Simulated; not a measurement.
# CrTe₂: 5 runs along one coordinate

System: CrTe₂ (P-3m1, 3 atoms in the cell).
Method: Kohn-Sham DFT of a periodic cell, PBEsol, built-in PAW, spin-polarised.

The 5 runs differ only in the geometry, by an even scaling of the cell at fixed fractional positions. The structure derives from a Materials Project entry.

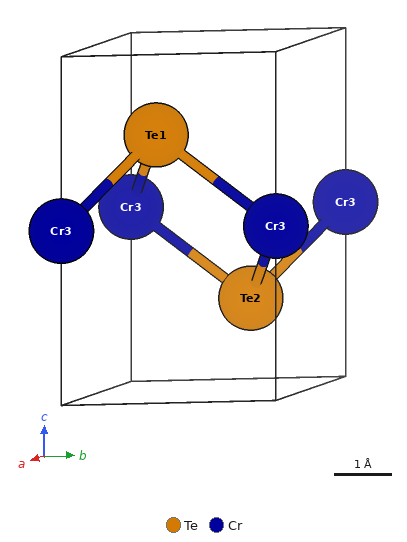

Figure 1. The structure of run 3 (ball-and-stick view of the cell of the calculation, seen slightly off an axis; atoms are numbered from 1 in the order of the input).

**Input of run 3**
```yaml
crystal:
  lattice:
    - [3.8632595901, 0.0, 0.0]
    - [-1.9316297951, 3.3456809465, 0.0]
    - [0.0, 0.0, 6.1995532122]
  atoms:
    - { symbol: Te, position: [0.6666666667, 0.3333333333, 0.74787547] }
    - { symbol: Te, position: [0.3333333333, 0.6666666667, 0.25212453] }
    - { symbol: Cr, position: [0.0, 0.0, 0.5], spin: 3.0 }
hamiltonian:
  xc: pbesol
  pseudopotentials: { kind: paw }
magnetization:
  spin_polarized: true
kpoints:
  mp_grid: { grid: [8, 8, 5] }
scf:
  occupations: { method: fermi_dirac, width: 0.05 }
output:
  forces: true
  stress: true
  eigenvalues: true
```

Command:
```bash
dft run input.yaml --threads 2 --pin off --max-ram 5632MiB --backend cpu --events-out ev --progress --plain --runs-dir out
```

Lattice vectors (Å) and fractional positions of run 3:
```
   3.863260    0.000000    0.000000
  -1.931630    3.345681    0.000000
   0.000000    0.000000    6.199553
Te  0.666667  0.333333  0.747875
Te  0.333333  0.666667  0.252125
Cr  0.000000  0.000000  0.500000
```

Run 4 differs from it as follows:
```diff
-    - [3.8632595901, 0.0, 0.0]
-    - [-1.9316297951, 3.3456809465, 0.0]
-    - [0.0, 0.0, 6.1995532122]
+    - [3.8888448363, 0.0, 0.0]
+    - [-1.9444224182, 3.3678384197, 0.0]
+    - [0.0, 0.0, 6.2406110525]
```

**Results, with one run withheld**

```tsv
run	volume per atom (Å³)	free energy per atom, from the lowest run given (meV)	pressure (GPa)
1	25.108	0.00	−0.23
2	26.176	10.28	−2.75
3	26.710	21.27	−3.81
4	27.244	?	?
5	27.779	52.86	−5.59
```

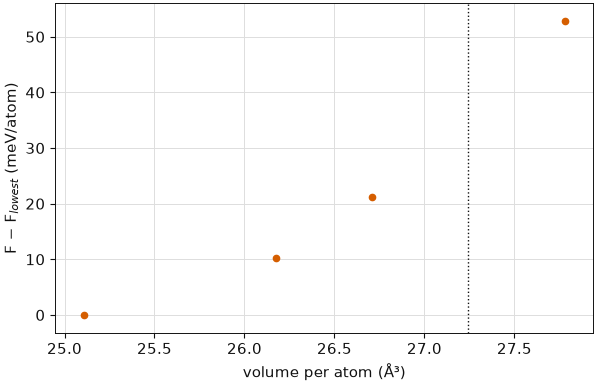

Figure 2. Free energy per atom of the runs given; the dotted line marks run 4.

Fit the runs given and predict run 4.

A quadratic polynomial in V^(−2/3) (the Birch–Murnaghan form), fitted to the 4 runs given, misses them by at most 0.02 meV per atom. With x = V^(−2/3) − 0.11275 Å⁻², it reads F = 14.733 − 7081.7 x + 8.4607e+05 x² (meV per atom). At run 4 it gives 35.53 meV per atom, and the run itself gives 35.59. The slope of the fit gives a pressure −dF/dV of −4.75 GPa there, and the run prints −4.75 GPa. The fit has no minimum inside this range.

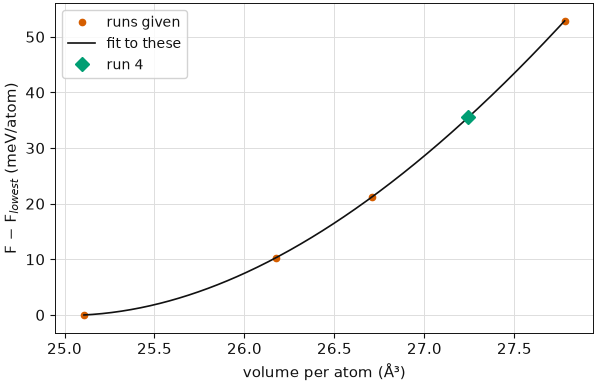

Figure 3. The fit and the withheld run.

**Output, shortened to warnings, some set-up lines, iterations and results (run 4)**
```
Basis set: ecut = 420 eV, 1641 PW (Γ), exchange–correlation on 54×54×90 points (8 copies of the dense FFT grid, shifted against one another)
Symmetry: 12 space group operations
k-points: 40 of 320
Initial density: superposition of atomic densities (chi_scale 0.1, normalization cell)
[...]
SCF iter   1: F=—  HF=-17153.227545 eV  |F-HF|=—  |Δ(HF+E_count)|=         —  Δρ=4.87e-2 (↑4.87e-2 ↓2.91e-2)  dr2=4.90e0  dr2_m=1.68e-1  M=2.262 μB ∫|m|=2.853 μB  β_m=0.30  …
SCF iter   2: F=—  HF=-17152.729685 eV  |F-HF|=—  |Δ(HF+E_count)|=   4.98e-1  Δρ=2.05e-2 (↑1.41e-2 ↓2.05e-2)  dr2=8.52e-1  dr2_m=7.19e-2  M=2.483 μB ∫|m|=3.152 μB  β_m=0.37  …
SCF iter   3: F=—  HF=-17152.582788 eV  |F-HF|=—  |Δ(HF+E_count)|=   1.47e-1  Δρ=1.20e-2 (↑1.19e-2 ↓1.20e-2)  dr2=1.67e-1  dr2_m=7.64e-2  M=2.544 μB ∫|m|=3.342 μB  β_m=0.69  …
SCF iter   4: F=—  HF=-17152.552165 eV  |F-HF|=—  |Δ(HF+E_count)|=         —  Δρ=5.61e-3 (↑5.61e-3 ↓1.49e-3)  dr2=5.90e-2  dr2_m=6.95e-3  M=2.542 μB ∫|m|=3.495 μB  β_m=0.69  …
SCF iter   5: F=—  HF=-17152.548945 eV  |F-HF|=—  |Δ(HF+E_count)|=   3.22e-3  Δρ=1.43e-3 (↑1.43e-3 ↓9.90e-4)  dr2=1.54e-2  dr2_m=9.84e-5  M=2.530 μB ∫|m|=3.473 μB  β_m=0.67  …
[... 5 lines ...]
SCF iter  11: F=—  HF=-17152.545446 eV  |F-HF|=—  |Δ(HF+E_count)|=   8.29e-7  Δρ=8.28e-6 (↑8.28e-6 ↓7.07e-6)  dr2=3.21e-7  dr2_m=2.86e-9  M=2.528 μB ∫|m|=3.488 μB  β_m=0.99  …
SCF iter  12: F=—  HF=-17152.545446 eV  |F-HF|=—  |Δ(HF+E_count)|=   9.55e-8  Δρ=3.16e-6 (↑3.16e-6 ↓2.72e-6)  dr2=1.89e-8  dr2_m=2.94e-9  M=2.528 μB ∫|m|=3.488 μB  β_m=0.95  …
SCF iter  13: F=—  HF=-17152.545446 eV  |F-HF|=—  |Δ(HF+E_count)|=   3.35e-9  Δρ=2.63e-6 (↑2.63e-6 ↓1.25e-6)  dr2=2.11e-8  dr2_m=5.19e-10  M=2.528 μB ∫|m|=3.488 μB  β_m=0.97  …
SCF iter  14: F=-17152.545446 eV  HF=-17152.545446 eV  |F-HF|=2.15e-8  |Δ(HF+E_count)|=   4.86e-9  Δρ=2.94e-6 (↑2.94e-6 ↓1.34e-6)  dr2=2.27e-8  dr2_m=5.36e-10  M=2.528 μB …
SCF 1 converged in 14 iterations: F = -17152.545446 eV  dr2 = 2.27e-8
SCF converged after 14 iterations
Magnetization: 2.5277 μB (24.2639 up, 21.7361 down)
Absolute magnetization: 3.4920 μB (∫|ρ↑−ρ↓|, with the PAW one-centre terms)
Spin contamination: 0.2614 ħ² per cell (⟨S²⟩ above its minimum at these occupations)
Per-site moments (μB) at R_I (Å): [(-0.1475596907824434, 1.1246901824052538), (-0.14755969078244346, 1.1246901824052538), (2.7646022569138924, 1.1246901824052538)]
Free energy (F): -17152.545446 eV
Harris-Foulkes:  -17152.545446 eV  (|F-HF|=2.15e-8)
Internal energy: -17152.531284 eV  (E = F + TS)
E sigma→0 (E₀):  -17152.538365 eV
Entropy (-TS):   -0.014162 eV (-4.721 meV/atom)
Fermi energy:    9.273295 eV
--- Per-component energies (eV) ---
  E_band       = -766.785282
  E_kinetic    = 701.729964
  E_local      = -4559.638800  (includes V_loc(G=0)·N_el)
  E_nonlocal   = -531.423259
  E_hartree    = 2504.782803
  E_xc         = -383.132130
  E_vxc        = -382.960556  (∫ρ·V_xc dr)
  E_paw        = -10339.953944  (= ΣΔE_a)
  E_vpaw       = -1004.065457  (= ΣTr[D̂ρ^β])
  E_aug_tail   = -0.000003  (compensation charges beyond the density's cutoff)
  E_ewald      = -4545.805545
  E_core_change = 0.909630  (= ΣΔE_core)
  E_smearing   = -0.014162  (= −TS)
  E_closure    = 0.000000  (closes the sum)
  Σ components = -17152.545446   (vs F -17152.545446, Δ=0.00e0)
--- Forces (eV/Å), atoms counted from 1 ---
  atom   1  Te    -0.00000000    -0.00000000    -0.36444007
  atom   2  Te     0.00000000     0.00000000     0.36444007
  atom   3  Cr    -0.00000000     0.00000000     0.00000000
  max |Σ_I F_I| component: 5.55e-17 eV/Å
--- Stress (GPa, compression-positive) ---
       -4.941718      -0.000000      -0.000000
       -0.000000      -4.941718      -0.000000
       -0.000000      -0.000000      -4.380706
  P = ⅓ Tr σ = -4.7547 GPa (-47.547 kbar)
```

Timing: 5 timed runs behind this (PBEsol single point; inputs of 3 atoms) needed 7 to 7.7 s of wall time each (median 7.2 s), on 2 threads of Arm Neoverse V2. The hosts were shared, and the program was a development build.
